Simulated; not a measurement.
Input file:

```
crystal:
  lattice:
    - [3.07569415, 0.0, 0.0]
    - [-1.53784707, 2.66362927, 0.0]
    - [0.0, 0.0, 10.07064648]
  atoms:
    - { symbol: Si, position: [0.66666667, 0.33333333, 0.93784198] }
    - { symbol: Si, position: [0.33333333, 0.66666667, 0.43784198] }
    - { symbol: Si, position: [0.0, 0.0, 0.68789438] }
    - { symbol: Si, position: [0.0, 0.0, 0.18789438] }
    - { symbol: C, position: [0.66666667, 0.33333333, 0.74980259] }
    - { symbol: C, position: [0.33333333, 0.66666667, 0.24980259] }
    - { symbol: C, position: [0.0, 0.0, 0.50046005] }
    - { symbol: C, position: [0.0, 0.0, 0.00046005] }
basis:
  ecutwfc: 420
kpoints:
  mp_grid: { grid: [12, 12, 4] }
hamiltonian:
  xc: pbe
scf:
  occupations: { method: gaussian, width: 0.02 }
output:
  forces: true
  stress: true
  eigenvalues: true
  write_density: true
  write_potential: true
  elf: true
  volumetric_format: npy
relax:
  adjacent_minimum: "off"
  f_tol: 0.005
  max_steps: 80
  cell: { stress_tol: 0.05 }
```

Launched as:

```sh
dft run input.yaml --threads 4 --pin off --max-ram 8192MiB --backend cpu --events-out ev --progress --plain --runs-dir out
```

Below, planes, directions and counts refer to the conventional cell (a = 3.09 Å, b = 3.09 Å, c = 10.13 Å, α = 90.00°, β = 90.00°, γ = 120.00°).

The fields are those of the relaxed geometry.

Space group P6₃mc; a cell that goes back to a database of computed crystals (as listed there, or changed since), not necessarily the ambient phase.

Computed with DFT PBE, scalar-relativistic, plane waves, PAW.

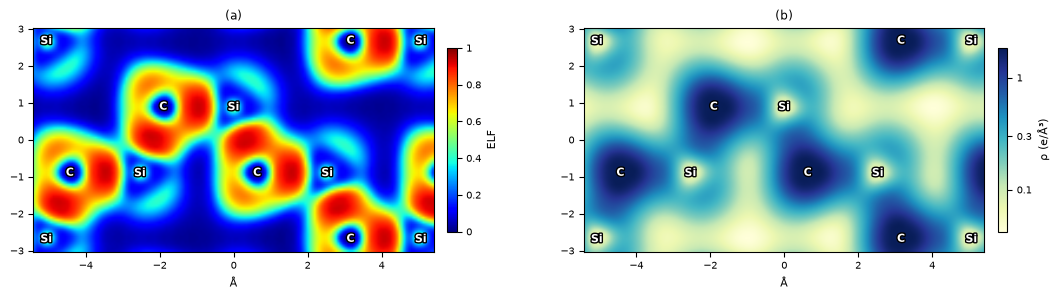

SiC. (a) electron localisation function; (b) valence electron density on the (110) plane of the conventional cell.

Q: Read the bonding off the picture.

A: The plane passes through Si and C nuclei.
Si–C (1.89 Å): ρ at the midpoint is about 0.88 e/Å³; the ELF peaks at about 0.95 between the atoms, as expected for a covalent bond.
Between the atoms the lowest density in this plane is 0.04 e/Å³.

Q: Metal or insulator at this level of theory?

A: It is gapped, with a Kohn–Sham gap of 2.2 eV on the k-point mesh (the band edges may lie off the mesh, which would make the gap smaller).

Run time: the PBE cell relaxation behind this (8 atoms in its input) needed 13 s (wall time) on 4 threads of Intel Xeon Platinum 8488C (Sapphire Rapids), with a peak memory of 0.49 GiB. The host was shared with other jobs. The program was a development build.
